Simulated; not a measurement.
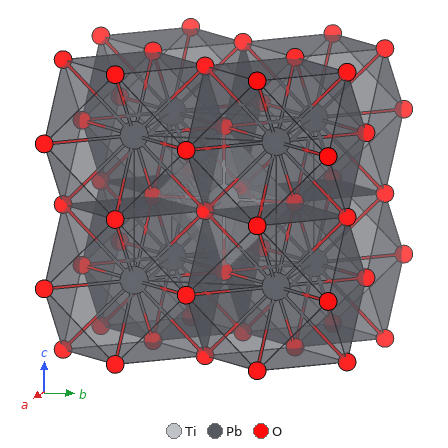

System: TiPbO₃, space group Pm-3m (No. 221). The picture shows the cell.

Starting cell:
```xyz
5
Lattice="3.9665 0.0000 0.0000 0.0000 3.9665 0.0000 0.0000 0.0000 3.9665" Properties=species:S:1:pos:R:3 pbc="T T T"
Ti    1.9833    1.9833    1.9833
Pb    0.0000    0.0000    0.0000
O     1.9833    0.0000    1.9833
O     1.9833    1.9833    0.0000
O     0.0000    1.9833    1.9833
```

Calculation: energy, stress and cell of a relaxed crystal along a series of strains, atoms and what the cell freedom names relaxed within the symmetry; stress is positive in compression; plane waves with PAW datasets, Γ-centred k mesh; energies extrapolated to zero smearing. Level: PBE, no spin polarisation.

- wave cutoff: 420 eV
- k mesh: 8×8×8
- occupations: Gaussian
- smearing width: 0.02 eV
- strain kind: uniaxial along c
- cell freedom: lengths a and b free, angles held

Predict the energy change and stress zz against strain. The strain takes the values −4.5, −3.0, −1.5, 0.0, 1.5, 3.0, 4.5 %.

The energy rises on both sides of the starting structure, which is therefore the lowest of these points. The energy change is 20.12 meV/atom at strain −4.5 % and 14.07 meV/atom at 4.5 %; the lowest computed point is at strain 0.0 % (0.00 meV/atom), in a single well. The stress zz falls from 12.27 GPa at strain −4.5 % to −7.59 GPa at 4.5 %, and changes sign near 0.0 %.

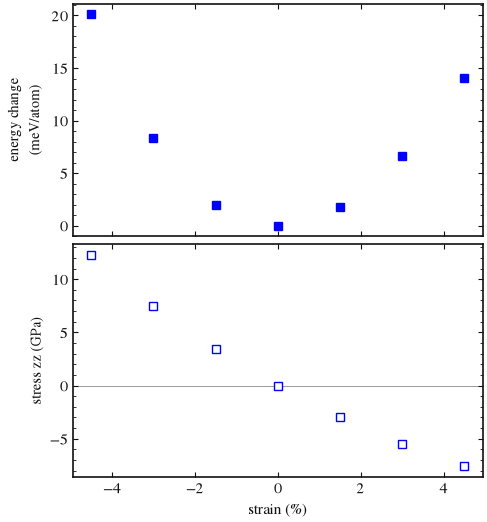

Wall time of the runs with 5 atoms in the input: PBE single point, 1.7 s; PBE cell relaxation (6 runs), 15 to 24 s each. They ran on one thread of Intel Xeon 6975P-C (Granite Rapids). Launch command: `dft run input.yaml --threads 1 --pin off --max-ram 2560MiB --backend cpu --events-out ev --progress --plain --runs-dir out`. Each time covers all that its run computed. The hosts were shared, and the program was a development build.
